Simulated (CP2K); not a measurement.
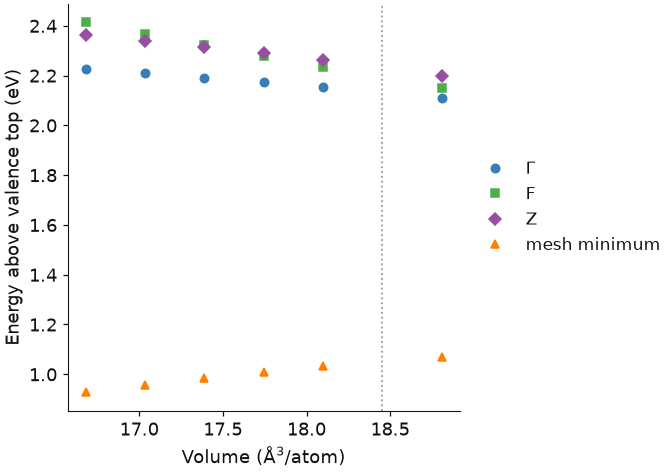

Lowest conduction level at each named k point, counted from the valence-band top at Z, and the lowest one over the whole k mesh (the mesh minimum, which lies off these points). In reduced coordinates of the cell that was run, F is (0.5, 0.5, 0) and Z is (0.5, 0.5, 0.5). One run is left out (dotted line).

System: WS₂, space group R3m, 3 atoms in the primitive cell. The cell is scaled at fixed shape and fractional positions. At 17.74 Å³/atom, a = 3.158 Å, c = 18.490 Å (hexagonal axes). Level of theory: PBEsol, POTENTIAL_UZH W GTH-PBE-q14, S GTH-PBE-q6; TZVP-MOLOPT-PBE-GTH basis, no spin polarisation, no spin-orbit coupling, 10×10×10 k mesh, Fermi-Dirac smearing of 0.05 eV; code CP2K.

```
       volume  Γ (eV)  F (eV)  Z (eV)  mesh minimum (eV)
16.68 Å³/atom    2.23    2.41    2.36               0.93
17.03 Å³/atom    2.21    2.37    2.34               0.96
17.39 Å³/atom    2.19    2.32    2.32               0.99
17.74 Å³/atom    2.17    2.28    2.29               1.01
18.10 Å³/atom    2.15    2.24    2.26               1.03
18.81 Å³/atom    2.11    2.15    2.20               1.07
```

Q: Fill in the row for 18.45 Å³/atom.

A: Fits through the other points against the logarithm of the volume give 2.13 eV at Γ, 2.19 eV at F, 2.23 eV at Z and 1.05 eV at the mesh minimum (straight lines). The run itself gives 2.13, 2.19, 2.23 and 1.05 eV, within 0.01 eV of the estimates.

The potentials were made for another functional. The basis of atomic orbitals isn't converged, which shifts gaps and empty levels. Spin-orbit coupling is left out, which matters for W. LDA, GGA and most meta-GGA functionals understate gaps.

Run times: 7 timed runs behind this (PBEsol single point; inputs of 3 atoms) needed 79 to 97 s of wall time each (median 83 s), on one thread of Intel Xeon 6975P-C (Granite Rapids). Launch command of the longest: `OMP_NUM_THREADS=1 cp2k.psmp -i ws2_eos.inp -o ws2_eos.out`. The hosts were shared, so the times are rough.
